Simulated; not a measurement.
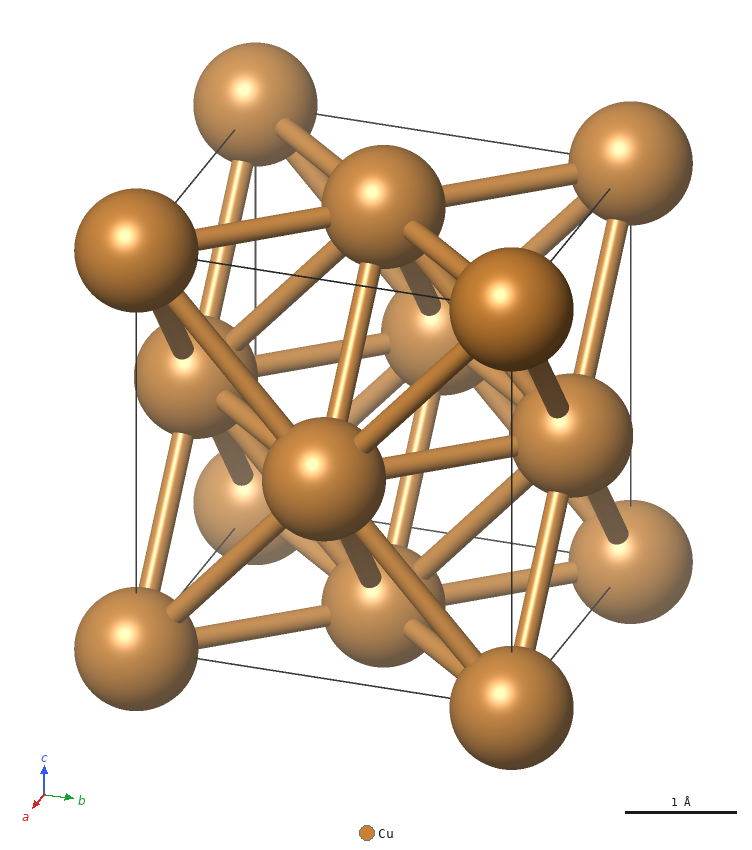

An orthographic ball-and-stick view of the structure, from a general direction. The wireframe shows the conventional unit cell. Cell: a = 3.208 Å, b = 3.615 Å, c = 4.022 Å, α = 90.00°, β = 90.00°, γ = 90.00°.

- The element is copper.
- The structure has Fmmm (No. 69) symmetry and a face-centred orthorhombic lattice.
- The cell holds four atoms.
- Counting atoms within bonding range gives coordination numbers of Cu 12.

The cell started as a structure as deposited in the Crystallography Open Database. The cell was then strained or its atoms displaced on purpose. A calculation with the program used it as input.

Time and hardware: the PBEsol single point behind this took 17 s on one thread of Arm Neoverse V2, with a peak memory of 0.5 GiB. The host was shared with other jobs. The program was a development build.
